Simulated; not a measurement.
# Calculations on Sc2C

## 1. Relaxation

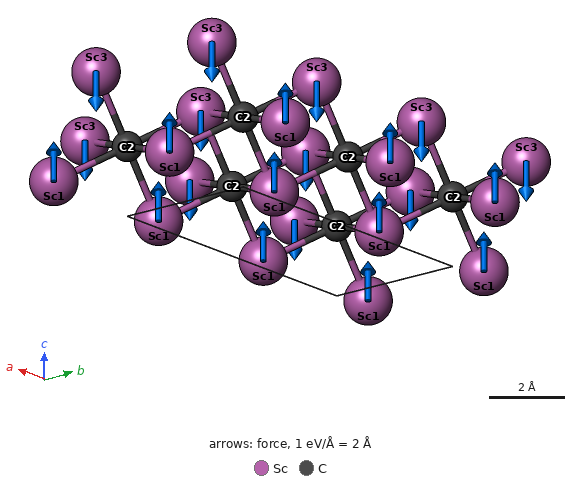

Starting geometry of a slab of composition Sc₂C with the computed forces as blue arrows. The picture is a ball-and-stick view of the 2 × 1 repeat of the cell, outlined in the plane, without the vacuum, seen from a free direction.

Case: biaxial strain +0.040, atoms relaxed.

The calculation used DFT PBE+D3(BJ), scalar-relativistic, plane waves, PAW. Set-up: plane-wave cutoff 420 eV; k-point mesh 15 × 15 × 1; occupations gaussian; smearing width 0.1 eV; no spin polarisation; atoms relaxed in a fixed cell; force threshold 0.01 eV/Å; at most 40 steps.

Q: What follows when this structure is relaxed?

A: It isn't relaxed: the largest force vector, on Sc atoms, is 0.64 eV/Å. The atoms end up moving mostly along the starting forces (cosine between the two patterns 1.00). The largest moves relative to the layer's centre, 0.061 Å, are those of Sc1 and Sc3. Sc1 goes along the normal (+c). C stays in place. The cell doesn't change. Near-neighbour distances that change, for instance: Sc1–Sc3 3.136 → 3.041 Å, C2–Sc3 2.318 → 2.287 Å. After 3 accepted moves (4 points after the start) the energy has fallen by 38.5 meV per cell of the calculation. Largest force component: 0.64 eV/Å at the start, 0.00053 eV/Å at the end. 1 step only repeated the SCF at the same geometry. The run took about 27 core-seconds on a shared host.

## 2. Relaxation

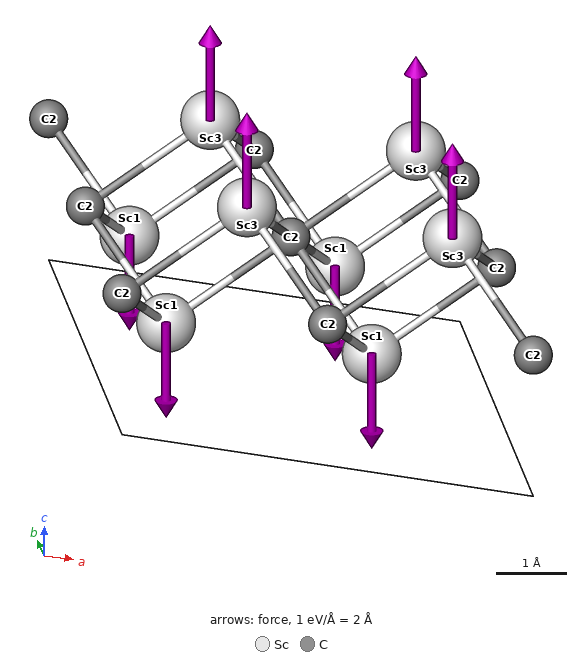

Starting geometry of a slab of composition Sc2C with the computed forces as purple arrows. Style: ball-and-stick. Shown: the 2 × 2 repeat of the cell, outlined in the plane, without the vacuum, from a free direction.

Case: biaxial strain -0.040, atoms relaxed.

The calculation used an electronic-structure code, DFT PBE+D3(BJ), scalar-relativistic, plane waves, PAW. Settings: plane-wave cutoff 420 eV; k-point mesh 15 × 15 × 1; occupations gaussian; smearing width 0.1 eV; no spin polarisation; atoms relaxed in a fixed cell; force threshold 0.01 eV/Å; at most 40 steps.

> What follows when this structure is relaxed?

It isn't relaxed: the largest force vector, on Sc atoms, is 0.75 eV/Å. The atoms end up moving mostly along the starting forces (cosine between the two patterns 1.00). The energy falls by 29.9 meV per cell of the calculation in 3 accepted moves (4 points after the start). Largest force component: 0.75 eV/Å at the start, under 0.0001 eV/Å at the end. 1 step only repeated the SCF at the same geometry. The largest moves relative to the layer's centre, 0.040 Å, are those of Sc1 and Sc3. Sc1 goes along the normal (−c). C stays in place. The cell doesn't change. Among the contacts that change: Sc1–Sc3 3.042 → 3.108 Å, C2–Sc3 2.191 → 2.213 Å. The run took about 24 core-seconds on a shared host.

## 3. A change

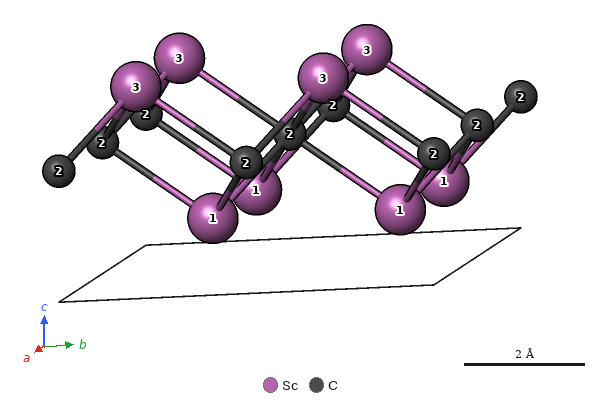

Reference structure: a slab of composition Sc₂C (cut from the P-3m1 phase). Style: ball-and-stick. Shown: the 2 × 2 repeat of the cell, outlined in the plane, without the vacuum, slightly off an axis.

Theory: DFT PBE+D3(BJ), scalar-relativistic, plane waves, PAW. Settings: plane-wave cutoff 420 eV; k-point mesh 15 × 15 × 1; occupations gaussian; smearing width 0.1 eV; no spin polarisation.

The variant: The sheet is strained in its plane (biaxially) by +7.0 %. The atoms are relaxed.

Question: What does the calculation give for the changed structure?

Answer: In the plane the drawn cell goes a 6.568 → 7.028 Å (+7.0 %), b 6.568 → 7.028 Å (+7.0 %). The largest moves relative to the cell and the layer's centre, 0.12 Å, are those of Sc1 and Sc3. Sc1 goes along the normal (+c). C stays in place. Among the bonded contacts that change: C–Sc 2.254 → 2.306 Å. The space group stays P-3m1 (No. 164). Energy change: +76.1 meV per atom.

The changed structure in the same view:

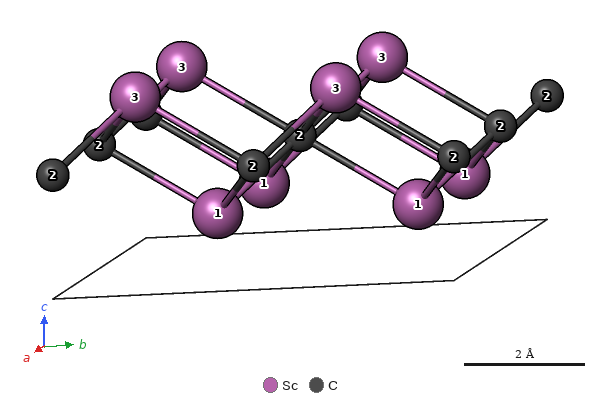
